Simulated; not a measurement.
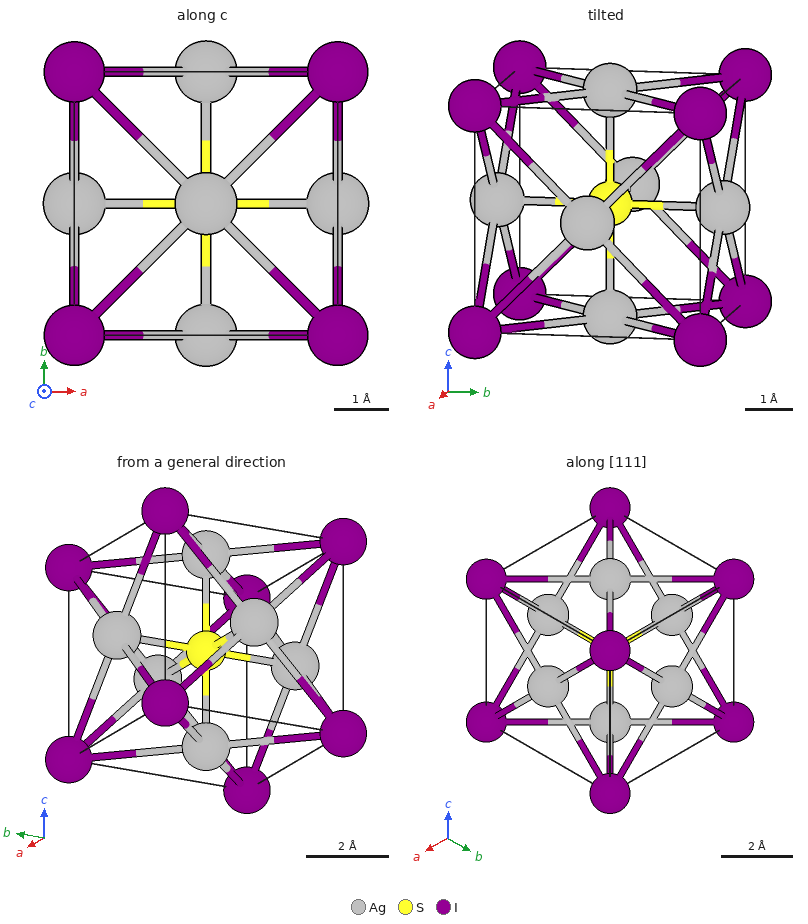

Structure drawing (ball-and-stick), viewed along the c axis, slightly off an axis, from a general direction and along [111]. Thin lines show the conventional unit cell, with boundary atoms drawn in all their periodic places.

Cell constants: a = 4.960 Å, b = 4.960 Å, c = 4.960 Å, α = 90.00°, β = 90.00°, γ = 90.00°.

Question: Which compound is drawn?

Answer: Ag₃SI. The cell holds 3 Ag, 1 S, 1 I, counting shared atoms by their share.

Question: Which of the 230 space groups is it?

Answer: Pm-3m (No. 221), with Ag on 3c, S on 1b and I on 1a.

Question: What is the name of this structure type?

Answer: Cubic antiperovskite.

Question: Describe the bonded network.

Answer: The bonds build a three-dimensional framework.

The initial geometry was a structure as deposited in the Crystallography Open Database. It is drawn as it came out of a relaxation with the program, DFT, r2SCAN, plane waves, PAW.

The r2SCAN relaxation behind this (5 atoms in its input) took 22 s of wall time on 2 threads of AMD EPYC 7R13 (Zen 3), with a peak memory of 0.89 GiB. The host was shared, and the program was a development build.
